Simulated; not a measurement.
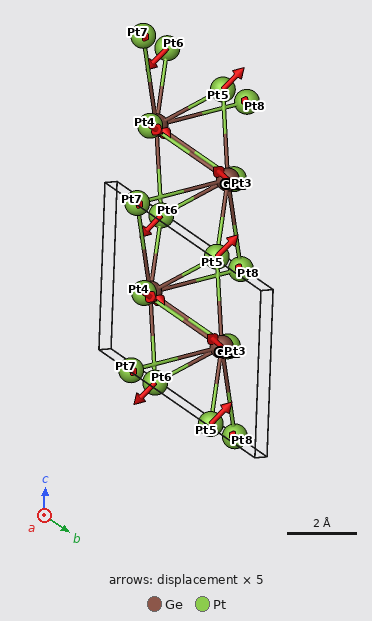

This is a relaxation of solid GePt$_{3}$ (built on the database_12 type) (coarse preliminary run). The starting structure is drawn; red arrows show the displacements (the part carried along by the change of the cell is left out), magnified 5 times.

A ball-and-stick model of the cell of the calculation, repeated 1 × 1 × 2 with one cell outlined, seen from a free direction.

Case: structure listed in a database for this formula (C2/m, No. 12).

All numbers below come from DFT PBE, scalar-relativistic, plane waves, PAW.

Input file:
```yaml
crystal:
  lattice:
    - [3.9151027335, -3.9123824958, 0.0]
    - [3.9151027335, 3.9123824958, 0.0]
    - [-3.9070935494, 0.0, 3.9954103287]
  atoms:
    - { symbol: Ge, position: [0.25128952, 0.25128952, 0.50011858] }
    - { symbol: Ge, position: [0.74871048, 0.74871048, 0.49988142] }
    - { symbol: Pt, position: [0.25079966, 0.74920034, 0.5] }
    - { symbol: Pt, position: [0.74920034, 0.25079966, 0.5] }
    - { symbol: Pt, position: [0.69280135, 0.69280135, 0.0022675] }
    - { symbol: Pt, position: [0.30719865, 0.30719865, 0.9977325] }
    - { symbol: Pt, position: [0.8084247, 0.1915753, 0.0] }
    - { symbol: Pt, position: [0.1915753, 0.8084247, 0.0] }
basis:
  ecutwfc: 420
kpoints:
  mp_grid: { grid: [4, 4, 4] }
hamiltonian:
  xc: pbe
scf:
  occupations: { method: gaussian, width: 0.1 }
  lower_state_search: "off"
output:
  forces: true
  stress: true
  eigenvalues: true
relax:
  adjacent_minimum: "off"
  f_tol: 0.04
  max_steps: 70
  cell: { stress_tol: 0.4 }
```

Run as
```bash
dft run input.yaml --threads 4 --pin off --max-ram 8192MiB --backend cpu --events-out ev --progress --plain --runs-dir out
```

Q: What did the optimiser do to the structure, and how much energy did it gain?

A: The largest moves relative to the cell, 0.19 Å, are those of Pt5 and Pt6. Pt6 goes along [−2 −2 −3]. By element the largest moves are Pt 0.19 Å, Ge 0.17 Å. Cell: a = b 5.535 → 5.613 Å (+1.4 %), c 5.588 → 5.543 Å (−0.8 %), α 119.6° → 119.4°, β 119.6° → 119.4°. Volume +2.6 %. Among the contacts that change: Ge1–Pt3 2.779 → 3.024 Å, Ge1–Pt3 (another image) 2.756 → 2.590 Å, Ge1–Pt5 2.502 → 2.632 Å, Ge1–Pt6 3.129 → 3.068 Å. Among the angles between lasting bonds that change: Ge1–Pt6–Ge1 167.1° → 178.1°, Ge1–Pt6–Ge2 87.8° → 98.8°, Ge1–Pt6–Ge2 86.8° → 78.4°. The space group stays C2/m (No. 12). After 5 accepted moves (7 points after the start) the energy has fallen by 12.0 meV per atom. Largest force component: 0.19 eV/Å at the start, 0.01 eV/Å at the end. The pressure goes from 5.27 to −0.04 GPa. The line search rejected the trial step at point 1 of the run, counted from 0. At 1 point the geometry stayed and the basis and grid were re-selected for the new cell (energy shift of 0.2 meV per atom at most each time).

Cost: the PBE cell relaxation behind this (8 atoms in its input) needed 15 s of wall time on 4 threads of Intel Xeon 6975P-C (Granite Rapids), with a peak memory of 0.69 GiB. The host was shared with other jobs. The program was a development build.
